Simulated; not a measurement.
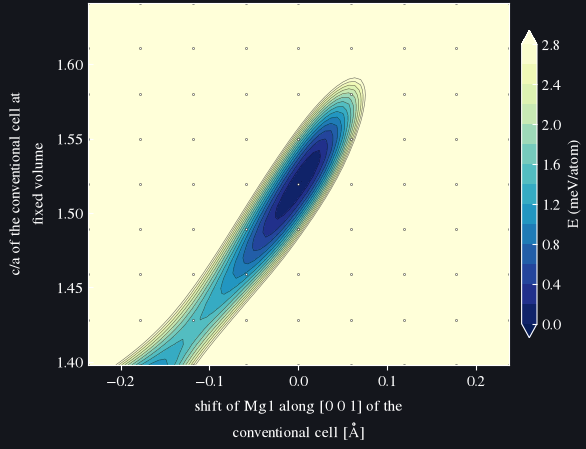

MgO (P6_3mc, No. 186; 4 atoms in the cell). 
- The energy is mapped over a free internal coordinate and the cell.
- The first coordinate is: shift of Mg1 along [0 0 1] of the conventional cell, Cartesian (0 0 1), its symmetry partners moved as symmetry demands (measured in the relaxed cell); the second: c/a of the conventional cell at fixed volume.
- Nothing is relaxed (all other coordinates fixed).
- The scan uses a 9 × 9 grid.
- Points are written as (first, second).
- Energies: meV/atom, counted from the lowest grid point.
- Computed with DFT PBEsol, scalar-relativistic, plane waves, PAW. Settings: cutoff 520 eV, k-mesh 9×9×6 in the order of the run's cell vectors, gaussian smearing 0.05 eV, no spin polarisation.

The picture shows filled contours, dots at the grid points, one colour for all values above the top of the scale. Between grid points the surface is interpolated.

Q: Where is the minimum, and how stiff is the well along each coordinate?

A: The interpolated minimum is at the first coordinate ≈ 0.000 Å, the second coordinate ≈ 1.519. The curvatures there are about 13 eV/Å² and 16 eV, with a cross term of about −13 eV/Å (per cell of 4 atoms). Round the minimum the valley is strongly tilted: raising the first coordinate shifts the best value of the second coordinate upwards (coupling k₁₂/√(k₁₁k₂₂) about −0.9).

PAW datasets: the set soft_1.

The run behind this (4 atoms in its input) took 3.7 min of wall time on one thread of Intel Xeon 6975P-C (Granite Rapids). The command was `dft run input.yaml --threads 1 --pin off --max-ram 2048MiB --backend cpu --events-out ev --progress --plain --runs-dir out`. The host was shared, so the time is rough. The program was a development build.
